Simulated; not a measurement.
The structure in question:

```
CELL_PARAMETERS angstrom
3.59645 0.00000 0.00000
0.00000 3.59645 0.00000
0.00000 0.00000 3.59645
ATOMIC_POSITIONS crystal
Mg 0.00000 0.00000 0.00000
Sc 0.50000 0.50000 0.50000
```

### What would you see if this were drawn?

Formula: MgSc. It belongs to space group Pm-3m (No. 221) and has a primitive cubic lattice. The structure is of the kind named caesium chloride (CsCl, B2) type. Atoms per cell: 2 (1 Mg, 1 Sc). Mg is linked to eight Sc in a cubic arrangement at 3.11 Å. Each Sc has eight Mg in a cubic arrangement at 3.11 Å. The bonds build a three-dimensional framework.

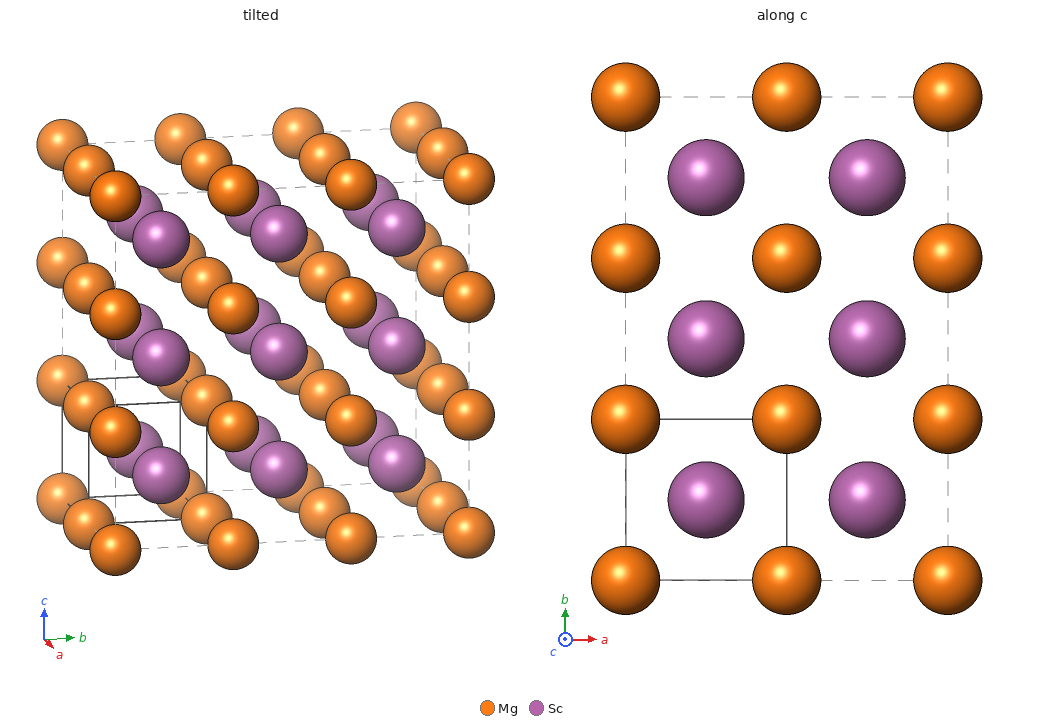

Shown here is a spheres-only view of the crystal, taken slightly off an axis and along the c axis. Solid lines give the conventional unit cell, repeated here 2×3×3 times.

Origin of the cell: a structure listed in the Materials Project. Earlier steps of the study may have refined or changed the cell and positions. It was run through an electronic-structure code as a DFT input.

The run behind this (2 atoms in its input) needed 26 s (wall time) on one thread of Arm Neoverse V1, with a peak memory of 0.41 GiB. The host was shared, so the time is rough. The program was a development build.
